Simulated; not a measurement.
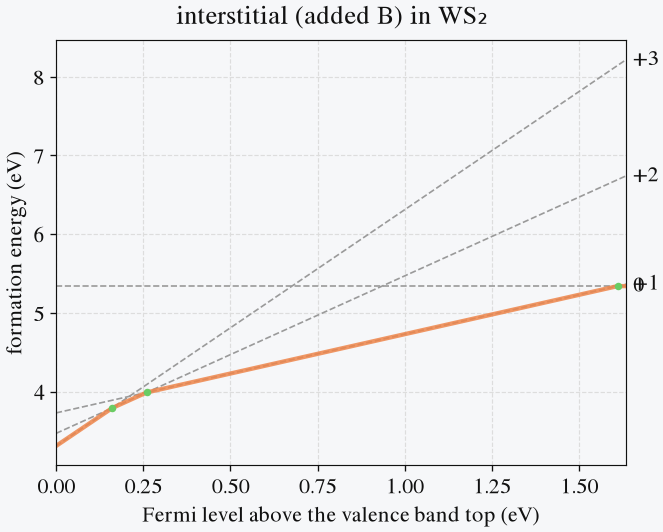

The plot gives the computed formation energy of each charge state against the Fermi level for interstitial (added B) in WS₂. The thick line follows the lowest charge state; the axis spans the host's computed gap.

The given structure:
```xyz
3
Lattice="1.5939 0.9202 7.4744 -1.5939 0.9202 7.4744 0.0000 -1.8404 7.4744" Properties=species:S:1:pos:R:3 pbc="T T T"
W     0.0000    0.0000    0.0157
S     0.0000    0.0000    9.0612
S     0.0000    0.0000    5.9175
```

Calculation: charge states of a point defect in a periodic supercell, each relaxed, energies over the elements' standard states with the Fermi level at the host's valence band top, point-charge and potential alignment terms added, no band filling term, levels over that top; plane waves with PAW datasets; energies extrapolated to zero smearing. Level: PBE, allowed.

| setting | value |
| --- | --- |
| host atoms in supercell | 48 |
| wave cutoff | 420 eV |
| k mesh | 2×2×2 |
| occupations | Gaussian |
| smearing width | 0.01 eV |
| k shift | (0.5, 0.5, 0.5) (mesh steps) |
| start displacement | 0 Å |
| defect kind | interstitial |
| removed element | none |
| added element | B |
| defect place | (0.8125, 0.8438, 0.8438) (fraction of the host cell vector) |
| host gap | 1.635 eV |
| static dielectric xx yy zz | (11.59, 11.59, 3.21) |

> Where do the charge transition levels lie?

The stable charge changes at 0.16 eV (+3/+2), 0.26 eV (+2/+1) and 1.61 eV (+1/0) above the valence band top.

> Which charge is stable in p-type, intrinsic and n-type conditions?

Of the charges run, the lowest is +3 at the valence band top, +1 at mid-gap and 0 at the conduction band bottom, 1.64 eV higher.

Caveats: a crossing between the sampled k points may be missed; charged cell in a neutralising background; coarse k mesh; potential alignment in doubt; small supercell; structure snapped to symmetry; symmetry that the supercell leaves at the site kept.

The computed values:

```
charge  formation energy with the Fermi level at the valence band top (eV)
    +3                                                                3.31
    +2                                                                3.47
    +1                                                                3.73
     0                                                                5.34
```

Wall times, where recorded: PBE single point (48 atoms), 14 s on 4 threads of Intel Xeon Platinum 8559C (Emerald Rapids); PBE relaxation (3 runs, 49 atoms), 51 s to 2.2 min each on 4 threads of AMD EPYC 9R45 (Zen 5). Launch command of the longest: `dft run input.yaml --threads 4 --pin off --max-ram 10240MiB --backend cpu --events-out ev --progress --plain --runs-dir out`. This isn't a like-for-like benchmark. The machines were shared, and the program was a development build.
